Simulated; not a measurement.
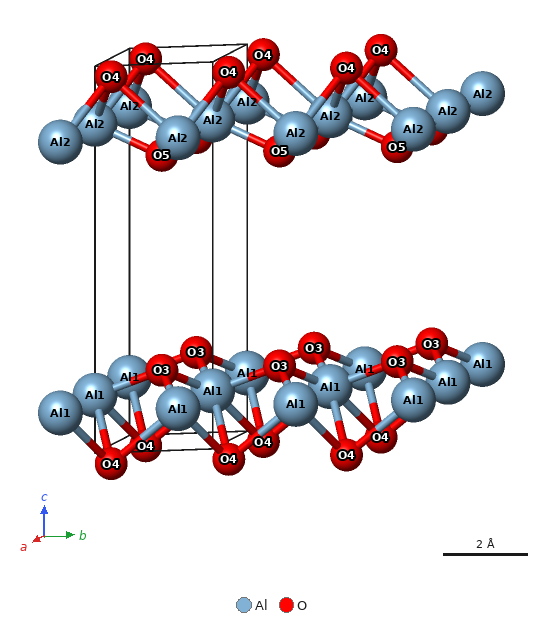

*The starting structure (ball-and-stick view of the cell of the calculation, repeated 2 × 3 × 1, seen slightly off an axis; atoms are numbered from 1 in the order of the input).*

Al2O3: geometry relaxation (part 1 of 2)

- system: Al2O3 (P-6m2, 5 atoms in the cell)
- method: DFT PBEsol, scalar-relativistic, plane waves, PAW, no spin polarisation

The structure derives from a Materials Project entry. Figures and captions count atoms from 1; the log counts them from 0 in places.

### The input
```yaml
crystal:
  lattice:
    - [2.8843249483, 0.0, 0.0]
    - [-1.4421624742, 2.497898678, 0.0]
    - [0.0, 0.0, 9.33675446]
  atoms:
    - { symbol: Al, position: [0.0, 0.0, 0.14999233] }
    - { symbol: Al, position: [0.0, 0.0, 0.85000767] }
    - { symbol: O, position: [0.33333333, 0.66666667, 0.22231692] }
    - { symbol: O, position: [0.66666667, 0.33333333, 0.0] }
    - { symbol: O, position: [0.33333333, 0.66666667, 0.77768308] }
basis:
  ecutwfc: 420
kpoints:
  mp_grid: { grid: [12, 12, 4] }
hamiltonian:
  xc: pbesol
scf:
  occupations: { method: gaussian, width: 0.02 }
output:
  forces: true
  stress: true
  eigenvalues: true
  write_density: true
  write_potential: true
  elf: true
  volumetric_format: npy
relax:
  adjacent_minimum: "off"
  f_tol: 0.005
  max_steps: 80
  cell: { stress_tol: 0.05 }
```

Run on 1 thread of Intel Xeon @ 2.50GHz (Skylake/Cascade Lake), 32 GiB of memory available, shared host.

Run as:
```bash
dft run input.yaml --threads 1 --pin off --max-ram 2560MiB --backend cpu --events-out ev --progress --plain --runs-dir out
```

### What the program printed
```
Engine: dft, x86_64-unknown-linux-gnu
Pseudopotentials: kind: paw
Pseudopotential: Al, paw, valence charge 3, recommended cutoff 420 eV (normal), Al.paw
Pseudopotential: O, paw, valence charge 6, recommended cutoff 420 eV (normal), O.paw
Functional definition: PBEsol
  exchange = pbesol_x
  correlation = pbesol_c
Crystal: 5 atoms, lattice volume = 67.269 Å³
Basis set: ecut = 420 eV, 1315 PW (Γ), exchange–correlation on 40×40×128 points (8 copies of the dense FFT grid, shifted against one another)
Bands: 17, of which v1, the nominal top of the filled ones, is band 12 counted from 1 (11 counted from 0)
Symmetry: 12 space group operations
Space group: P-6m2 (ITA 187), of the structure as read, at distance tolerance 4.1e-5 Å
k-points: 57 of 576 (time reversal used)
Non-local potential: Al, projectors of the file, l = 0: 2, l = 1: 2, l = 2: 1
Non-local potential: O, projectors of the file, l = 0: 2, l = 1: 2, l = 2: 1
PAW form: soft (Blöchl's): semilocal exchange-correlation on the pseudo side does not see the compensation charge
PAW frozen core: Al, regenerated for the run's functional, and the local potential with it (the file was generated under x = pbe(κ = 0.804, μ = 0.2195149727645171), c = pbe(β = 0.06672455060314922))
PAW frozen core: O, regenerated for the run's functional, and the local potential with it (the file was generated under x = pbe(κ = 0.804, μ = 0.2195149727645171), c = pbe(β = 0.06672455060314922))
PAW one-centre angular grid: Al, 110 points (default); XC on 64 Gauss nodes
PAW one-centre angular grid: O, 110 points (default); XC on 64 Gauss nodes
Initial density: superposition of atomic densities (neutral atoms: chi_scale 0, normalization atom), corrected by the library's trained network
Initial wavefunctions: pseudopotential atomic-orbital guess
Functional: x = pbesol(κ = 0.804, μ = 0.12345679012345678), c = pbesol(β = 0.046)
SCF iter   1: F=—  HF=-2738.267520 eV  |F-HF|=—  |Δ(HF+E_count)|=         —  Δρ=1.27e-2  dr2=8.77e-2  ethr=1.77e-3  ⟨swp⟩=8.8  Hψ=7109  notcnv=0
preconditioner: auto → none  [insulator: Δε(μ)=4.698 eV  Ē_g=15.788 eV  σ=0.020 eV  W_gap=1.00  n_scr=6 (ndim 8)  ℏωp=22.2 eV  f_vac=0.285  D(μ)=0.00/eV (n_scr^D=0)  ε∞_Penn≈3.0]
SCF iter   2: F=—  HF=-2738.248539 eV  |F-HF|=—  |Δ(HF+E_count)|=   1.90e-2  Δρ=6.06e-3  dr2=1.77e-2  ethr=3.66e-4  ⟨swp⟩=3.0  Hψ=2358  notcnv=0  defer=57
SCF iter   3: F=—  HF=-2738.244456 eV  |F-HF|=—  |Δ(HF+E_count)|=   4.08e-3  Δρ=9.84e-4  dr2=6.09e-4  ethr=7.37e-5  ⟨swp⟩=3.0  Hψ=1848  notcnv=0  defer=57
SCF iter   4: F=—  HF=-2738.245371 eV  |F-HF|=—  |Δ(HF+E_count)|=   9.16e-4  Δρ=5.43e-4  dr2=1.54e-4  ethr=2.54e-6  ⟨swp⟩=3.6  Hψ=2300  notcnv=0  defer=57
SCF iter   5: F=—  HF=-2738.245529 eV  |F-HF|=—  |Δ(HF+E_count)|=   1.57e-4  Δρ=1.45e-4  dr2=7.84e-6  ethr=6.43e-7  ⟨swp⟩=3.1  Hψ=1699  notcnv=0  defer=57
SCF iter   6: F=—  HF=-2738.245506 eV  |F-HF|=—  |Δ(HF+E_count)|=   2.24e-5  Δρ=3.15e-5  dr2=3.35e-7  ethr=3.27e-8  ⟨swp⟩=2.4  Hψ=1921  notcnv=0  defer=56
SCF iter   7: F=-2738.245506 eV  HF=-2738.245506 eV  |F-HF|=6.09e-10  |Δ(HF+E_count)|=   1.44e-7  Δρ=7.29e-6  dr2=2.74e-8  ethr=4.17e-10  ⟨swp⟩=16.6  Hψ=8443  notcnv=0
SCF 1 converged in 7 iterations: F = -2738.245506 eV  dr2 = 2.74e-8
  greatest PAW one-centre occupation: 0.861 electrons in one spin orbital (limit 2), on the O atom at site 4 (counted from 0), in its partial waves of l = 0
relax step   1: F+E_penalty+E_count = -2738.24550642 eV  Δ(F+E_penalty+E_count) = +0.000e0 eV  max|allowed force component| = 1.252e-1 eV/Å  Δτ_max = 0.0000 Å  P = -2.926 GPa  Ω = 67.269 Å³  (7 SCF iters, dr2 threshold 1.00e-7 eV, accepted)
Crystal: 5 atoms, lattice volume = 66.663 Å³
Initial density: handed on by an earlier stage of this run
Initial wavefunctions: those handed on with the density
iter 1 solved again at ethr=6.82e-6 eV; its pass at ethr=3.10e-3 eV (dr2=1.64e-3 eV) is discarded
SCF iter   1: F=—  HF=-2738.258276 eV  |F-HF|=—  |Δ(HF+E_count)|=         —  Δρ=1.38e-3  dr2=1.37e-3  ethr=6.82e-6  ⟨swp⟩=2.2  Hψ=6568  notcnv=0
preconditioner: auto → none  [insulator: Δε(μ)=4.847 eV  Ē_g=15.986 eV  σ=0.020 eV  W_gap=1.00  n_scr=6 (ndim 8)  ℏωp=22.3 eV  f_vac=0.285  D(μ)=0.00/eV (n_scr^D=0)  ε∞_Penn≈2.9]
SCF iter   2: F=—  HF=-2738.257900 eV  |F-HF|=—  |Δ(HF+E_count)|=   3.76e-4  Δρ=9.45e-4  dr2=4.07e-4  ethr=5.71e-6  ⟨swp⟩=2.1  Hψ=1859  notcnv=0
SCF iter   3: F=—  HF=-2738.257777 eV  |F-HF|=—  |Δ(HF+E_count)|=   1.22e-4  Δρ=2.77e-4  dr2=6.04e-5  ethr=1.70e-6  ⟨swp⟩=2.5  Hψ=1877  notcnv=0
SCF iter   4: F=—  HF=-2738.257763 eV  |F-HF|=—  |Δ(HF+E_count)|=   1.43e-5  Δρ=1.86e-4  dr2=1.59e-5  ethr=2.52e-7  ⟨swp⟩=2.5  Hψ=1590  notcnv=0
SCF iter   5: F=-2738.257759 eV  HF=-2738.257759 eV  |F-HF|=4.37e-8  |Δ(HF+E_count)|=   3.66e-6  Δρ=4.19e-5  dr2=3.85e-7  ethr=2.08e-9  ⟨swp⟩=11.0  Hψ=9129  notcnv=0
SCF 2 converged in 5 iterations: F = -2738.257759 eV  dr2 = 3.85e-7
relax step   2: F+E_penalty+E_count = -2738.25775940 eV  Δ(F+E_penalty+E_count) = -1.225e-2 eV  max|allowed force component| = 1.157e-1 eV/Å  Δτ_max = 0.0070 Å  P = -1.554 GPa  Ω = 66.663 Å³  energy of the carried Pulay correction = +2.192e-3 eV  (5 SCF iters, dr2 threshold 5.00e-7 eV, accepted)
Crystal: 5 atoms, lattice volume = 66.089 Å³
Basis set: ecut = 420 eV, 1291 PW (Γ), exchange–correlation on 40×40×128 points (8 copies of the dense FFT grid, shifted against one another)
iter 1 solved again at ethr=9.28e-6 eV; its pass at ethr=3.10e-3 eV (dr2=2.23e-3 eV) is discarded
SCF iter   1: F=—  HF=-2738.263909 eV  |F-HF|=—  |Δ(HF+E_count)|=         —  Δρ=1.76e-3  dr2=1.86e-3  ethr=9.28e-6  ⟨swp⟩=2.1  Hψ=6469  notcnv=0
preconditioner: auto → none  [insulator: Δε(μ)=4.945 eV  Ē_g=16.099 eV  σ=0.020 eV  W_gap=1.00  n_scr=6 (ndim 8)  ℏωp=22.4 eV  f_vac=0.285  D(μ)=0.00/eV (n_scr^D=0)  ε∞_Penn≈2.9]
SCF iter   2: F=—  HF=-2738.263354 eV  |F-HF|=—  |Δ(HF+E_count)|=   5.55e-4  Δρ=8.86e-4  dr2=3.16e-4  ethr=7.74e-6  ⟨swp⟩=2.1  Hψ=1911  notcnv=0
SCF iter   3: F=—  HF=-2738.263228 eV  |F-HF|=—  |Δ(HF+E_count)|=   1.27e-4  Δρ=2.28e-4  dr2=3.58e-5  ethr=1.32e-6  ⟨swp⟩=2.4  Hψ=1835  notcnv=0
SCF iter   4: F=—  HF=-2738.263219 eV  |F-HF|=—  |Δ(HF+E_count)|=   8.38e-6  Δρ=1.69e-4  dr2=1.64e-5  ethr=1.49e-7  ⟨swp⟩=2.9  Hψ=1764  notcnv=0
SCF iter   5: F=-2738.263215 eV  HF=-2738.263215 eV  |F-HF|=1.33e-7  |Δ(HF+E_count)|=   3.95e-6  Δρ=3.70e-5  dr2=3.39e-7  ethr=2.08e-9  ⟨swp⟩=11.4  Hψ=9152  notcnv=0
SCF 3 converged in 5 iterations: F = -2738.263215 eV  dr2 = 3.39e-7
relax step   3: F+E_penalty+E_count = -2738.26321505 eV  Δ(F+E_penalty+E_count) = -5.456e-3 eV  max|allowed force component| = 1.410e-2 eV/Å  Δτ_max = 0.0030 Å  P = +0.028 GPa  Ω = 66.089 Å³  energy of the carried Pulay correction = +4.284e-3 eV  (5 SCF iters, dr2 threshold 5.00e-7 eV, accepted)
Crystal: 5 atoms, lattice volume = 66.182 Å³
iter 1 solved again at ethr=3.49e-7 eV; its pass at ethr=3.10e-3 eV (dr2=8.37e-5 eV) is discarded
SCF iter   1: F=—  HF=-2738.262990 eV  |F-HF|=—  |Δ(HF+E_count)|=         —  Δρ=4.27e-4  dr2=9.46e-5  ethr=3.49e-7  ⟨swp⟩=2.4  Hψ=6362  notcnv=0
preconditioner: auto → none  [insulator: Δε(μ)=4.915 eV  Ē_g=16.077 eV  σ=0.020 eV  W_gap=1.00  n_scr=6 (ndim 8)  ℏωp=22.4 eV  f_vac=0.287  D(μ)=0.00/eV (n_scr^D=0)  ε∞_Penn≈2.9]
SCF iter   2: F=—  HF=-2738.262927 eV  |F-HF|=—  |Δ(HF+E_count)|=   6.30e-5  Δρ=2.17e-4  dr2=1.91e-5  ethr=3.49e-7  ⟨swp⟩=2.0  Hψ=1488  notcnv=0
SCF iter   3: F=—  HF=-2738.262926 eV  |F-HF|=—  |Δ(HF+E_count)|=   1.72e-6  Δρ=1.31e-4  dr2=7.39e-6  ethr=7.95e-8  ⟨swp⟩=2.7  Hψ=1763  notcnv=0
SCF iter   4: F=—  HF=-2738.262925 eV  |F-HF|=—  |Δ(HF+E_count)|=   8.73e-7  Δρ=4.30e-5  dr2=7.22e-7  ethr=3.08e-8  ⟨swp⟩=2.4  Hψ=1580  notcnv=0
SCF iter   5: F=-2738.262925 eV  HF=-2738.262925 eV  |F-HF|=1.68e-9  |Δ(HF+E_count)|=   9.50e-8  Δρ=1.00e-5  dr2=2.66e-8  ethr=2.14e-10  ⟨swp⟩=9.9  Hψ=8306  notcnv=0
SCF 4 converged in 5 iterations: F = -2738.262925 eV  dr2 = 2.66e-8
  greatest PAW one-centre occupation: 0.861 electrons in one spin orbital (limit 2), on the O atom at site 2 (counted from 0), in its partial waves of l = 0
relax step   4: F+E_penalty+E_count = -2738.26292465 eV  Δ(F+E_penalty+E_count) = +2.904e-4 eV  max|allowed force component| = 1.187e-2 eV/Å  Δτ_max = 0.0040 Å  P = +0.012 GPa  Ω = 66.182 Å³  energy of the carried Pulay correction = +3.944e-3 eV  (5 SCF iters, dr2 threshold 5.13e-8 eV, accepted)
Crystal: 5 atoms, lattice volume = 66.324 Å³
iter 1 solved again at ethr=5.36e-7 eV; its pass at ethr=3.10e-3 eV (dr2=1.29e-4 eV) is discarded
SCF iter   1: F=—  HF=-2738.262486 eV  |F-HF|=—  |Δ(HF+E_count)|=         —  Δρ=4.56e-4  dr2=1.22e-4  ethr=5.36e-7  ⟨swp⟩=3.7  Hψ=7109  notcnv=0
preconditioner: auto → none  [insulator: Δε(μ)=4.919 eV  Ē_g=16.074 eV  σ=0.020 eV  W_gap=1.00  n_scr=6 (ndim 8)  ℏωp=22.3 eV  f_vac=0.290  D(μ)=0.00/eV (n_scr^D=0)  ε∞_Penn≈2.9]
SCF iter   2: F=—  HF=-2738.262467 eV  |F-HF|=—  |Δ(HF+E_count)|=   1.92e-5  Δρ=2.64e-4  dr2=3.14e-5  ethr=5.10e-7  ⟨swp⟩=2.0  Hψ=1406  notcnv=0
SCF iter   3: F=—  HF=-2738.262410 eV  |F-HF|=—  |Δ(HF+E_count)|=   5.66e-5  Δρ=1.46e-4  dr2=9.30e-6  ethr=1.31e-7  ⟨swp⟩=2.8  Hψ=1896  notcnv=0
SCF iter   4: F=—  HF=-2738.262411 eV  |F-HF|=—  |Δ(HF+E_count)|=   3.05e-7  Δρ=6.66e-5  dr2=1.91e-6  ethr=3.88e-8  ⟨swp⟩=2.6  Hψ=1554  notcnv=0
SCF iter   5: F=—  HF=-2738.262410 eV  |F-HF|=—  |Δ(HF+E_count)|=   1.47e-7  Δρ=1.68e-5  dr2=9.22e-8  ethr=7.97e-9  ⟨swp⟩=2.1  Hψ=1477  notcnv=0
SCF iter   6: F=-2738.262410 eV  HF=-2738.262410 eV  |F-HF|=4.21e-9  |Δ(HF+E_count)|=   2.16e-8  Δρ=3.75e-6  dr2=3.55e-9  ethr=8.61e-11  ⟨swp⟩=11.1  Hψ=7517  notcnv=0
SCF 5 converged in 6 iterations: F = -2738.262410 eV  dr2 = 3.55e-9
relax step   5: F+E_penalty+E_count = -2738.26241043 eV  Δ(F+E_penalty+E_count) = +5.142e-4 eV  max|allowed force component| = 1.426e-2 eV/Å  Δτ_max = 0.0043 Å  P = +0.014 GPa  Ω = 66.324 Å³  energy of the carried Pulay correction = +3.426e-3 eV  (6 SCF iters, dr2 threshold 2.07e-8 eV, accepted)
Crystal: 5 atoms, lattice volume = 66.284 Å³
iter 1 solved again at ethr=5.67e-8 eV; its pass at ethr=3.10e-3 eV (dr2=1.36e-5 eV) is discarded
SCF iter   1: F=—  HF=-2738.262617 eV  |F-HF|=—  |Δ(HF+E_count)|=         —  Δρ=1.36e-4  dr2=1.33e-5  ethr=5.67e-8  ⟨swp⟩=2.9  Hψ=6677  notcnv=0
preconditioner: auto → none  [insulator: Δε(μ)=4.923 eV  Ē_g=16.076 eV  σ=0.020 eV  W_gap=1.00  n_scr=6 (ndim 8)  ℏωp=22.3 eV  f_vac=0.288  D(μ)=0.00/eV (n_scr^D=0)  ε∞_Penn≈2.9]
SCF iter   2: F=—  HF=-2738.262564 eV  |F-HF|=—  |Δ(HF+E_count)|=   5.30e-5  Δρ=7.44e-5  dr2=2.96e-6  ethr=5.54e-8  ⟨swp⟩=2.2  Hψ=1538  notcnv=0
SCF iter   3: F=—  HF=-2738.262563 eV  |F-HF|=—  |Δ(HF+E_count)|=   1.11e-6  Δρ=4.26e-5  dr2=8.23e-7  ethr=1.23e-8  ⟨swp⟩=2.6  Hψ=1710  notcnv=0
SCF iter   4: F=—  HF=-2738.262563 eV  |F-HF|=—  |Δ(HF+E_count)|=   9.95e-8  Δρ=1.82e-5  dr2=1.21e-7  ethr=3.43e-9  ⟨swp⟩=2.6  Hψ=1524  notcnv=0
SCF iter   5: F=-2738.262563 eV  HF=-2738.262563 eV  |F-HF|=2.68e-9  |Δ(HF+E_count)|=   5.35e-9  Δρ=5.73e-6  dr2=1.06e-8  ethr=5.30e-11  ⟨swp⟩=8.8  Hψ=7728  notcnv=0
SCF 6 converged in 5 iterations: F = -2738.262563 eV  dr2 = 1.06e-8
relax step   6: F+E_penalty+E_count = -2738.26256259 eV  Δ(F+E_penalty+E_count) = -1.522e-4 eV  max|allowed force component| = 2.057e-4 eV/Å  Δτ_max = 0.0015 Å  P = -0.000 GPa  Ω = 66.284 Å³  energy of the carried Pulay correction = +3.569e-3 eV  (5 SCF iters, dr2 threshold 1.27e-8 eV, accepted)
Initial wavefunctions: pseudopotential atomic-orbital guess (no wavefunctions were taken with the density)
iter 1 solved again at ethr=2.43e-7 eV; its pass at ethr=3.10e-3 eV (dr2=5.82e-5 eV) is discarded
SCF iter   1: F=—  HF=-2738.259571 eV  |F-HF|=—  |Δ(HF+E_count)|=         —  Δρ=1.17e-4  dr2=1.30e-6  ethr=2.43e-7  ⟨swp⟩=3.9  Hψ=10116  notcnv=0
preconditioner: auto → none  [insulator: Δε(μ)=4.922 eV  Ē_g=16.076 eV  σ=0.020 eV  W_gap=1.00  n_scr=6 (ndim 8)  ℏωp=22.3 eV  f_vac=0.289  D(μ)=0.00/eV (n_scr^D=0)  ε∞_Penn≈2.9]
SCF iter   2: F=—  HF=-2738.259522 eV  |F-HF|=—  |Δ(HF+E_count)|=   4.93e-5  Δρ=5.37e-5  dr2=3.56e-7  ethr=5.41e-9  ⟨swp⟩=2.2  Hψ=1754  notcnv=0
SCF iter   3: F=—  HF=-2738.259522 eV  |F-HF|=—  |Δ(HF+E_count)|=   3.61e-7  Δρ=2.34e-5  dr2=7.77e-8  ethr=1.48e-9  ⟨swp⟩=2.1  Hψ=1498  notcnv=0
SCF iter   4: F=—  HF=-2738.259522 eV  |F-HF|=—  |Δ(HF+E_count)|=   5.73e-8  Δρ=3.81e-6  dr2=6.03e-9  ethr=3.24e-10  ⟨swp⟩=2.0  Hψ=1627  notcnv=0
SCF iter   5: F=—  HF=-2738.259522 eV  |F-HF|=—  |Δ(HF+E_count)|=   1.15e-9  Δρ=1.36e-6  dr2=5.78e-10  ethr=2.51e-11  ⟨swp⟩=3.3  Hψ=1993  notcnv=0
SCF iter   6: F=—  HF=-2738.259522 eV  |F-HF|=—  |Δ(HF+E_count)|=  1.87e-10  Δρ=4.09e-7  dr2=7.12e-11  ethr=2.41e-12  ⟨swp⟩=2.3  Hψ=1477  notcnv=0
SCF iter   7: F=-2738.259522 eV  HF=-2738.259522 eV  |F-HF|=9.09e-13  |Δ(HF+E_count)|=  2.27e-11  Δρ=7.38e-8  dr2=2.57e-12  ethr=1.00e-12  ⟨swp⟩=7.9  Hψ=5634  notcnv=0
SCF 7 converged in 7 iterations: F = -2738.259522 eV  dr2 = 2.57e-12
relax step   7: F+E_penalty+E_count = -2738.25952218 eV  Δ(F+E_penalty+E_count) = +3.040e-3 eV  max|allowed force component| = 1.963e-4 eV/Å  Δτ_max = 0.0000 Å  P = -0.089 GPa  Ω = 66.284 Å³  stress off target by 1.25e-1 GPa  SCF on the basis re-selected at this cell (its energy is not comparable with the rows above)  (7 SCF iters)
basis re-selected at this cell: Δ(F+E_penalty+E_count) = +3.040e-3 eV, ΔP = -0.089 GPa vs the last step (what re-selecting the basis moved, of the pressure what is left beyond the Pulay correction that the steps carried, after the strain that the cell walked since its last selection, with what the two solves' SCF thresholds leave and, on support functions, any second-order correction that the steps lacked; it is no measure of the basis error at this ecutwfc). This SCF's stress stands 1.25e-1 GPa from its target on what of the cell is left free (relax.cell.stress_tol is 5.00e-2 GPa) and its largest allowed force component is 1.96e-4 eV/Å (relax.f_tol is 5.00e-3 eV/Å): not within both, so this SCF does not close the relaxation
Crystal: 5 atoms, lattice volume = 66.124 Å³
iter 1 solved again at ethr=5.44e-7 eV; its pass at ethr=3.10e-3 eV (dr2=1.31e-4 eV) is discarded
SCF iter   1: F=—  HF=-2738.260216 eV  |F-HF|=—  |Δ(HF+E_count)|=         —  Δρ=4.81e-4  dr2=1.34e-4  ethr=5.44e-7  ⟨swp⟩=2.9  Hψ=6965  notcnv=0
preconditioner: auto → none  [insulator: Δε(μ)=4.932 eV  Ē_g=16.086 eV  σ=0.020 eV  W_gap=1.00  n_scr=6 (ndim 8)  ℏωp=22.4 eV  f_vac=0.286  D(μ)=0.00/eV (n_scr^D=0)  ε∞_Penn≈2.9]
SCF iter   2: F=—  HF=-2738.260195 eV  |F-HF|=—  |Δ(HF+E_count)|=   2.01e-5  Δρ=2.84e-4  dr2=3.52e-5  ethr=5.44e-7  ⟨swp⟩=2.2  Hψ=1486  notcnv=0
SCF iter   3: F=—  HF=-2738.260148 eV  |F-HF|=—  |Δ(HF+E_count)|=   4.79e-5  Δρ=1.44e-4  dr2=8.23e-6  ethr=1.47e-7  ⟨swp⟩=2.5  Hψ=1704  notcnv=0
SCF iter   4: F=—  HF=-2738.260148 eV  |F-HF|=—  |Δ(HF+E_count)|=   4.22e-8  Δρ=7.33e-5  dr2=2.42e-6  ethr=3.43e-8  ⟨swp⟩=2.3  Hψ=1625  notcnv=0
SCF iter   5: F=—  HF=-2738.260147 eV  |F-HF|=—  |Δ(HF+E_count)|=   3.81e-7  Δρ=1.53e-5  dr2=6.38e-8  ethr=1.01e-8  ⟨swp⟩=2.1  Hψ=1483  notcnv=0
SCF iter   6: F=-2738.260147 eV  HF=-2738.260147 eV  |F-HF|=1.85e-9  |Δ(HF+E_count)|=   1.93e-8  Δρ=3.30e-6  dr2=3.37e-9  ethr=1.63e-10  ⟨swp⟩=10.6  Hψ=7417  notcnv=0
SCF 8 converged in 6 iterations: F = -2738.260147 eV  dr2 = 3.37e-9
relax step   8: F+E_penalty+E_count = -2738.26014715 eV  Δ(F+E_penalty+E_count) = -6.250e-4 eV  max|allowed force component| = 2.863e-4 eV/Å  Δτ_max = 0.0042 Å  P = -0.005 GPa  Ω = 66.124 Å³  energy of the carried Pulay correction = +6.028e-4 eV  (6 SCF iters, dr2 threshold 3.91e-8 eV, accepted)
iter 1 solved again at ethr=2.48e-7 eV; its pass at ethr=3.10e-3 eV (dr2=5.96e-5 eV) is discarded
SCF iter   1: F=—  HF=-2738.259568 eV  |F-HF|=—  |Δ(HF+E_count)|=         —  Δρ=2.27e-5  dr2=4.60e-8  ethr=2.48e-7  ⟨swp⟩=3.8  Hψ=10033  notcnv=0
eigensolver tolerance schedule: the retry pair's looser diagonalisation over-reported the residual by 1295.28 of it (diagonalisation noise at 0.12 of the residual, at the tolerance the schedule requests for it); recorded, not acted on — ethr = c·dr2/N_el stays at c = 1.0e-1
preconditioner: auto → none  [insulator: Δε(μ)=4.927 eV  Ē_g=16.083 eV  σ=0.020 eV  W_gap=1.00  n_scr=6 (ndim 8)  ℏωp=22.4 eV  f_vac=0.287  D(μ)=0.00/eV (n_scr^D=0)  ε∞_Penn≈2.9]
SCF iter   2: F=—  HF=-2738.259528 eV  |F-HF|=—  |Δ(HF+E_count)|=   4.01e-5  Δρ=1.03e-5  dr2=1.09e-8  ethr=1.92e-10  ⟨swp⟩=3.1  Hψ=2237  notcnv=0
SCF iter   3: F=—  HF=-2738.259528 eV  |F-HF|=—  |Δ(HF+E_count)|=   1.70e-8  Δρ=3.57e-6  dr2=3.89e-9  ethr=4.53e-11  ⟨swp⟩=2.6  Hψ=1868  notcnv=0
SCF iter   4: F=—  HF=-2738.259528 eV  |F-HF|=—  |Δ(HF+E_count)|=  9.50e-11  Δρ=1.00e-6  dr2=7.33e-10  ethr=1.62e-11  ⟨swp⟩=2.1  Hψ=1564  notcnv=0
SCF iter   5: F=-2738.259528 eV  HF=-2738.259528 eV  |F-HF|=1.73e-11  |Δ(HF+E_count)|=  1.36e-10  Δρ=3.21e-7  dr2=1.99e-11  ethr=1.00e-12  ⟨swp⟩=6.5  Hψ=6298  notcnv=0
SCF 9 converged in 5 iterations: F = -2738.259528 eV  dr2 = 1.99e-11
relax step   9: F+E_penalty+E_count = -2738.25952792 eV  Δ(F+E_penalty+E_count) = +6.192e-4 eV  max|allowed force component| = 3.625e-4 eV/Å  Δτ_max = 0.0000 Å  P = -0.014 GPa  Ω = 66.124 Å³  stress off target by 1.44e-2 GPa  SCF on the basis re-selected at this cell (its energy is not comparable with the rows above)  (5 SCF iters)
```

The PBEsol cell relaxation behind this (5 atoms in its input) took 65 s on one thread of Intel Xeon Platinum 8259CL (Skylake/Cascade Lake). The machine was shared, so the time is rough. The program was a development build.
